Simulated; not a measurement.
# V3PN: what the electrons do

Space group Cmcm; the calculation finds a residual pressure of about 2 GPa at this fixed cell; computed without spin polarisation. The cell comes from a database of computed structures, not from a measurement.

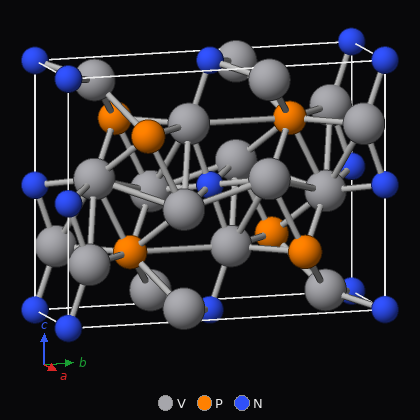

The conventional cell.

```cif
data_structure
_symmetry_space_group_name_H-M 'P 1'
_symmetry_Int_Tables_number 1
_cell_length_a 3.1044
_cell_length_b 9.6624
_cell_length_c 7.3525
_cell_angle_alpha 90.000
_cell_angle_beta 90.000
_cell_angle_gamma 90.000
_cell_volume 220.54
loop_
_atom_site_label
_atom_site_type_symbol
_atom_site_fract_x
_atom_site_fract_y
_atom_site_fract_z
_atom_site_occupancy
V1 V 0.50000 0.56666 0.25000 1
V2 V 0.00000 0.06666 0.25000 1
V3 V 0.00000 0.93334 0.75000 1
V4 V 0.50000 0.43334 0.75000 1
V5 V 0.50000 0.86493 0.44858 1
V6 V 0.00000 0.36493 0.44858 1
V7 V 0.00000 0.63507 0.55142 1
V8 V 0.50000 0.13507 0.55142 1
V9 V 0.50000 0.86493 0.05142 1
V10 V 0.00000 0.36493 0.05142 1
V11 V 0.00000 0.63507 0.94858 1
V12 V 0.50000 0.13507 0.94858 1
P1 P 0.00000 0.74778 0.25000 1
P2 P 0.50000 0.24778 0.25000 1
P3 P 0.50000 0.75222 0.75000 1
P4 P 0.00000 0.25222 0.75000 1
N1 N 0.50000 0.50000 0.50000 1
N2 N 0.00000 0.00000 0.50000 1
N3 N 0.50000 0.50000 0.00000 1
N4 N 0.00000 0.00000 0.00000 1
```

Computed with DFT PBE, scalar-relativistic, plane waves, PAW.

Core electrons are frozen (PAW), so the maps are meaningful between the atoms, not at the nuclei.

## 1. Bonding charge

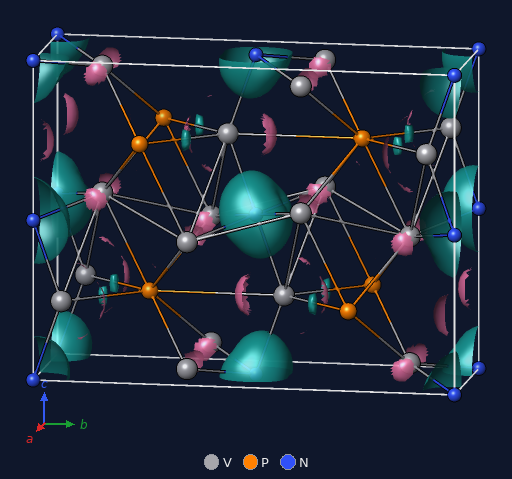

*Density of the crystal less the sum of free-atom densities: teal surfaces at +0.06 and pink ones at −0.06 e/Å³, in the conventional cell seen slightly off an axis (the regions close to the nuclei are left out). Cores are masked to 0.9 Å (V), 0.8 Å (P) and 0.6 Å (N).*

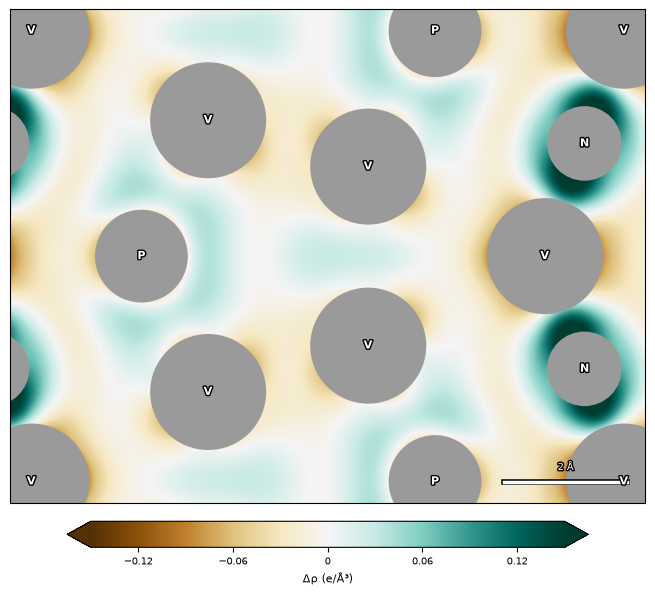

Also shown: a map on the (100) plane of the conventional cell, with grey discs over the atomic cores.

Where does charge go when the atoms form this crystal?

Answer. N–V (1.95 Å): Δρ is +0.08 e/Å³ at the midpoint (close to a masked core, so read it with care).
P–V (2.34 Å): Δρ is +0.06 e/Å³ at the midpoint (this contact isn't in the plane drawn).
V–V (2.72 Å): Δρ is −0.02 e/Å³ at the midpoint.
Over the whole cell, outside the masked cores, the largest gain lies at the edge of the masked core of N, and the largest loss lies at the edge of the masked core of V.
In all about 0.16 e an atom is rearranged against the free atoms.
Bader charges: V +1.04 to +1.11, P −1.54 and N −1.66 e.

## 2. States by energy

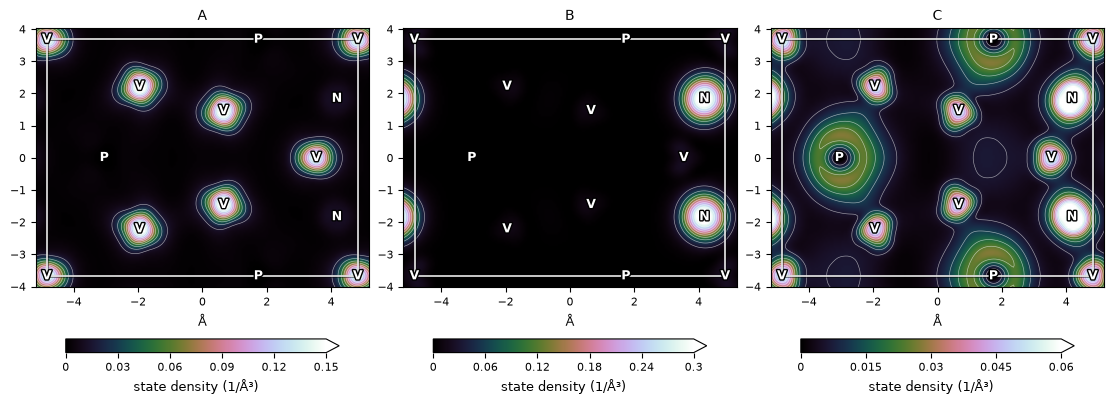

V3PN: densities of the states in three energy windows, on the (100) plane of the conventional cell.

Match the panels to the energy ranges (zero at the Fermi level): −16.6 to −15.5 eV, −5.3 to −2.7 eV and −1.2 to 0.0 eV.

Answer. Panel A: −1.2 to 0.0 eV, the filled states just under the Fermi level, mainly V 3d (95 %).
Panel B: −16.6 to −15.5 eV, a separate group of bands (semicore or deep states), mainly N 2s (70 %), V 4s (15 %) and V 3d (10 %).
Panel C: −5.3 to −2.7 eV, the middle third of the occupied valence band, mainly V 3d (40 %), P 3p (40 %) and N 2p (15 %).
The characters are Löwdin shares on a minimal set of atomic orbitals.

## 3. Change of volume

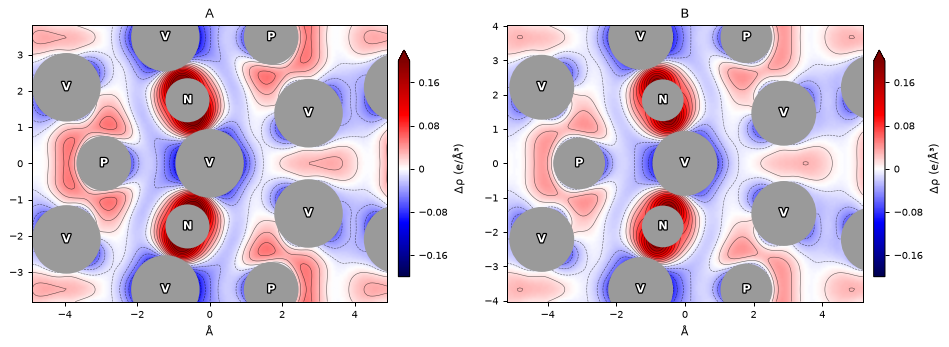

V3PN: deformation density on the (100) plane of the conventional cell at two volumes, with the same fractional coordinates and one colour scale. Grey discs cover the cores.

Which panel is the larger cell, by how much, and what changes?

Answer. B is the larger cell: A has 85 % of the volume of B. The pressure is 2 GPa in B and 60 GPa in A. Bader charges in B: V +1.04 to +1.11, P −1.54 and N −1.66 e; in A: V +1.00 to +1.07, P −1.46 and N −1.61 e. The rearranged charge is 0.16 e an atom in B and 0.16 e in A. The scaled cell isn't relaxed: forces reach 0.5 eV/Å.

## 4. Putting it together

Charge passes from V (Pauling electronegativity 1.63, the largest loss an atom) to N (3.04, the largest gain), the direction that the scale predicts; the Bader charges fall short of whole formal charges, as they usually do. The two pressures give a mean stiffness −ΔP/Δln V of about 356 GPa over this range, with the atoms held at their fractional positions.

Run times: 100 s (base cell), 27 s (state densities) and 100 s (scaled cell), on 2 threads of Arm Neoverse N1, with other jobs on the host.
